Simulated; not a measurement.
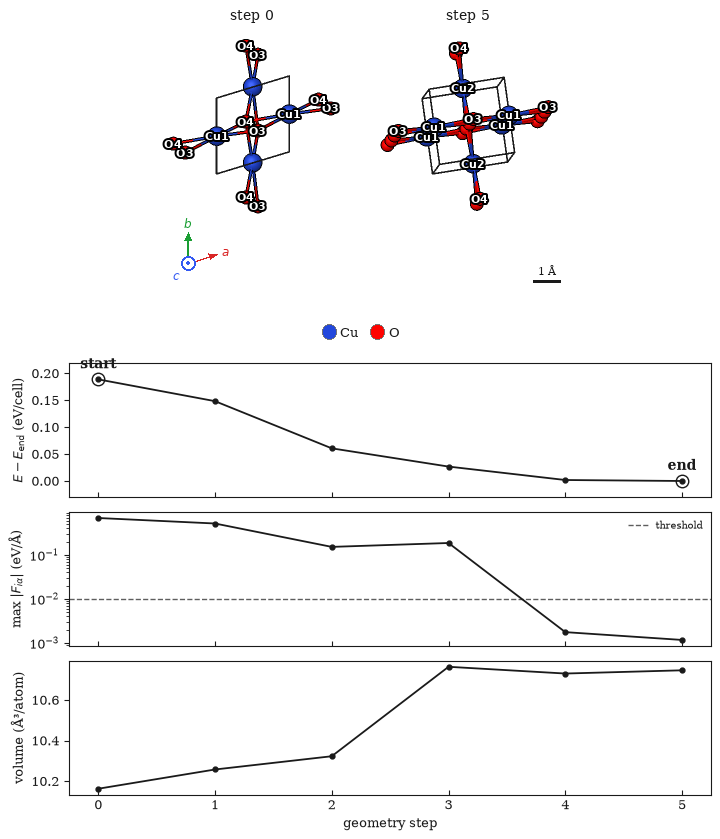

First and last geometry of a relaxation of a crystal of CuO (set up in Cc), with the history of the run. A ball-and-stick model of the cell of the calculation, seen along the c axis.

Case: relaxed ecut: 650 eV.

The calculation used DFT r2SCAN, scalar-relativistic, plane waves, PAW. (plane-wave cutoff 650 eV; k-point mesh 16 × 16 × 8; occupations gaussian; smearing width 0.1 eV; collinear spin; cell and atoms relaxed; force threshold 0.01 eV/Å; at most 60 steps)

Did the run converge, and what did it change?

Answer. The run was cut off at its time limit before the program reported convergence, but its last step already meets the force threshold: the largest component is 0.0012 eV/Å against 0.01 eV/Å. The pressure is within 0.01 GPa of its target. Over 5 geometry steps the energy falls by 0.189 eV per cell of the calculation. The largest force component goes from 0.69 to 0.0012 eV/Å. The pressure goes from 0.11 to 0.01 GPa. The largest moves relative to the cell, 0.33 Å, are those of O3 and O4. O3 goes along [−1 1 0]. By element the largest moves are O 0.33 Å, Cu 0.03 Å. The drawn cell changes as follows: a = b 2.904 → 2.886 Å (−0.6 %), c 5.132 → 5.162 Å (+0.6 %), α 97.8° → 90.2°, β 97.8° → 90.2°, γ 72.3° → 88.7°; the volume changes by +5.7 %. Near-neighbour distances that change, for instance: Cu1–O3 2.019 → 1.936 Å, Cu1–O4 1.977 → 1.936 Å, Cu1–O4 (another image) 1.907 → 1.936 Å. Bond angles that change, for instance: Cu1–O3–Cu2 146.0° → 117.7°, Cu1–O3–Cu2 101.7° → 115.5°, Cu1–O3–Cu2 106.3° → 115.6°. Within 0.06 Å the space group is Cc at the start and Cccm at the end; at a tighter tolerance it can be lower.

Cost: the r2SCAN cell relaxation behind this (4 atoms in its input) was stopped at its time limit after 29 min of wall time on one thread of Intel Xeon 6975P-C (Granite Rapids), with a peak memory of 2 GiB. Launch command: `dft run input.yaml --threads 1 --pin off --max-ram 2560MiB --backend cpu --events-out ev --progress --plain --runs-dir out`. The host was shared, so the time is rough. The program was a development build.
